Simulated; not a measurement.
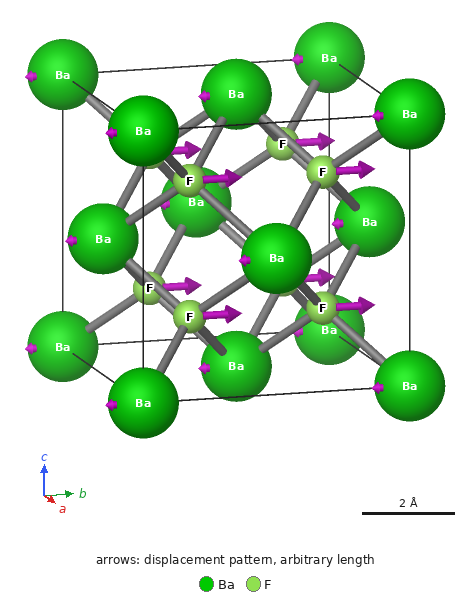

The lowest optical mode of a crystal of BaF2 relaxed at 1 GPa, space group Fm-3m (No. 225), at the zone centre. The purple arrows give the relative displacements of the atoms. The picture is a ball-and-stick view of the conventional cell (4 times the calculation's cell), seen slightly off an axis. Lengths and directions refer to the drawn axes.

These are results of DFT PBEsol, scalar-relativistic, plane waves, PAW, not measurements. Settings: plane-wave cutoff 420 eV; k-point mesh 6 × 6 × 6; occupations fixed; target pressure 1 GPa; no spin polarisation.

Frequencies are those without the non-analytic (LO–TO) term.

**Is the structure stable against all modes at this point?**

Yes: this softest mode has a real frequency, and so have all others here. That speaks for this wave vector alone: the rest of the zone isn't judged here. This is the T₁u mode (triply degenerate; one member of the set is drawn) at 23.3 meV, the lowest optical level, infrared-active by symmetry. The F sublattice moves against the Ba sublattice, along b; the kinetic energy is shared as F 78 %, Ba 22 %. Its infrared intensity is 16 (D/Å)²/amu for the set. The value is the transverse one; the longitudinal partner lies at 344 cm⁻¹.

The PBEsol phonon run behind this took 38 s on one thread of Arm Neoverse N1, with a peak memory of 0.52 GiB. The command was `dft run input.yaml --threads 1 --pin off --max-ram 1228MiB --backend cpu --events-out ev --progress --plain --runs-dir out`. The host was shared with other jobs. The program was a development build.
